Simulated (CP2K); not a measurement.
# Energy of MnRh along an even scaling of the cell

System: MnRh (2 atoms in the cell).
Method: Kohn-Sham DFT of a periodic cell, PBEsol, GTH-PBE with UZH-TZVP basis (short-range sets on d metals), spin-polarised (CP2K 2026.2).

The 6 runs differ only in the geometry, by an even scaling of the cell at fixed fractional positions. The structure derives from an entry of the Crystallography Open Database.

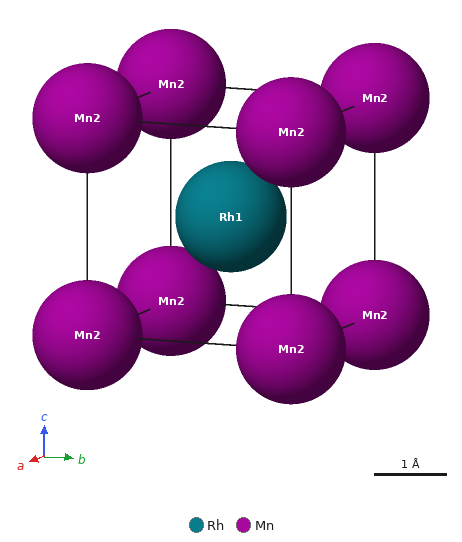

Figure 1. The structure of run 4 (spheres-only view of the cell of the calculation, seen slightly off an axis; atoms are numbered from 1 in the order of the input). An atom can appear more than once, as a periodic image.

### Input of run 4
```
&GLOBAL
  PROJECT mnrh_eos
  RUN_TYPE ENERGY_FORCE
  PRINT_LEVEL LOW
&END GLOBAL
&FORCE_EVAL
  METHOD QS
  STRESS_TENSOR ANALYTICAL
  &DFT
    BASIS_SET_FILE_NAME BASIS_MOLOPT_UZH
    BASIS_SET_FILE_NAME BASIS_MOLOPT_UCL
    POTENTIAL_FILE_NAME POTENTIAL_UZH
    UKS T
    MULTIPLICITY 7
    WFN_RESTART_FILE_NAME previous-RESTART.kp
    &MGRID
      CUTOFF 500
      REL_CUTOFF 60
      NGRIDS 5
    &END MGRID
    &QS
      METHOD GPW
      EPS_DEFAULT 1.0E-9
    &END QS
    &KPOINTS
      SCHEME MONKHORST-PACK 9 9 9
      GAMMA_CENTERED T
      SYMMETRY T
      SYMMETRY_BACKEND SPGLIB
    &END KPOINTS
    &SCF
      SCF_GUESS RESTART
      EPS_SCF 1.0E-6
      MAX_SCF 150
      ADDED_MOS 16 22
      CHOLESKY OFF
      EPS_EIGVAL 1.0E-7
      &DIAGONALIZATION ON
        ALGORITHM STANDARD
      &END DIAGONALIZATION
      &MIXING ON
        METHOD PULAY_MIXING
        ALPHA 0.4
        BETA 1.5
        NBUFFER 6
      &END MIXING
      &SMEAR ON
        METHOD FERMI_DIRAC
        ELECTRONIC_TEMPERATURE 1160.45
      &END SMEAR
    &END SCF
    &XC
      &XC_FUNCTIONAL
        &PBE
          PARAMETRIZATION PBESOL
        &END PBE
      &END XC_FUNCTIONAL
    &END XC
    &PRINT
      &KPOINTS ON
      &END KPOINTS
      &MULLIKEN ON
      &END MULLIKEN
      &MO ON
        ENERGIES T
        OCCUPATION_NUMBERS T
        &EACH
          QS_SCF 0
        &END EACH
        ADD_LAST NUMERIC
      &END MO
    &END PRINT
  &END DFT
  &SUBSYS
    &CELL
      A 3.0641595279 0.0000000000 0.0000000000
      B 0.0000000000 3.0641595279 0.0000000000
      C 0.0000000000 0.0000000000 3.0641595279
      PERIODIC XYZ
    &END CELL
    &COORD
      SCALED
      Rh  0.5000000000 0.5000000000 0.5000000000
      Mn  0.0000000000 0.0000000000 0.0000000000
    &END COORD
    &KIND Rh
      BASIS_SET TZVP-MOLOPT-PBE-GTH-q17
      POTENTIAL GTH-PBE-q17
      MAGNETIZATION 0.6
    &END KIND
    &KIND Mn
      BASIS_SET TZVP-MOLOPT-SR-GTH-q15
      POTENTIAL GTH-PBE-q15
      POTENTIAL_FILE_NAME GTH_POTENTIALS
      MAGNETIZATION 4.0
    &END KIND
    &PRINT
      &ATOMIC_COORDINATES ON
      &END ATOMIC_COORDINATES
      &CELL ON
      &END CELL
    &END PRINT
  &END SUBSYS
  &PRINT
    &FORCES ON
    &END FORCES
    &STRESS_TENSOR ON
    &END STRESS_TENSOR
  &END PRINT
&END FORCE_EVAL
```

Command:
```bash
OMP_NUM_THREADS=1 cp2k.psmp -i mnrh_eos.inp -o mnrh_eos.out
```

Run 5 differs from it as follows:
```diff
-      A 3.0641595279 0.0000000000 0.0000000000
-      B 0.0000000000 3.0641595279 0.0000000000
-      C 0.0000000000 0.0000000000 3.0641595279
+      A 3.0840572252 0.0000000000 0.0000000000
+      B 0.0000000000 3.0840572252 0.0000000000
+      C 0.0000000000 0.0000000000 3.0840572252
```

### Results, with one run withheld

```csv
run,volume per atom (Å³),"free energy per atom, from the lowest run given (meV)",pressure (GPa)
1,13.257,2.09,3.47
2,13.539,0.00,−1.01
3,13.821,5.33,−4.97
4,14.385,34.88,−11.53
5,14.667,?,?
6,14.949,84.73,−16.55
```

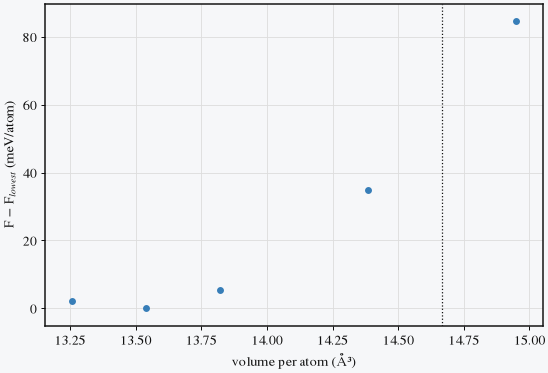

Figure 2. Free energy per atom of the runs given; the dotted line marks run 5.

Fit the runs given and predict run 5.

A cubic polynomial in V^(−2/3) (the Birch–Murnaghan form), fitted to the 5 runs given, misses them by at most 0.01 meV per atom. With x = V^(−2/3) − 0.17241 Å⁻², it reads F = 10.802 − 5201.8 x + 6.0535e+05 x² + 2.0085e+06 x³ (meV per atom). At run 5 it gives 57.58 meV per atom, and the run itself gives 57.60. The slope of the fit gives a pressure −dF/dV of −14.22 GPa there, and the run prints −14.22 GPa. The fit has its minimum at 13.472 Å³ per atom, where V d²F/dV² gives 208 GPa: the bulk modulus at this level, since symmetry fixes the shape and the positions.

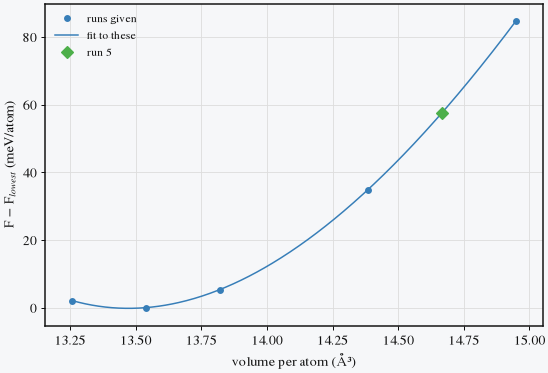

Figure 3. The fit and the withheld run.

### Some lines of the output (run 5)
```
[...]
 CELL| Volume [angstrom^3]:                                            29.333730
 CELL_REF| Volume [angstrom^3]:                                        29.333730
                        Smear method:                                FERMI_DIRAC
  Step     Update method      Time    Convergence         Total energy    Change
  Fermi energy:                                                 0.49110319843101
  Total energy:                                              -213.41439431665407
  Total energy (extrapolated to T->0):                       -213.41325073222299
 MO| E(Fermi):            0.491103 a.u.         13.363598 eV
```

Timing: 6 timed runs behind this (PBEsol single point; inputs of 2 atoms) took 1.8 to 3.4 min of wall time each (median 2 min), on one thread of Intel Xeon 6975P-C (Granite Rapids). The hosts were shared, so the times are rough.
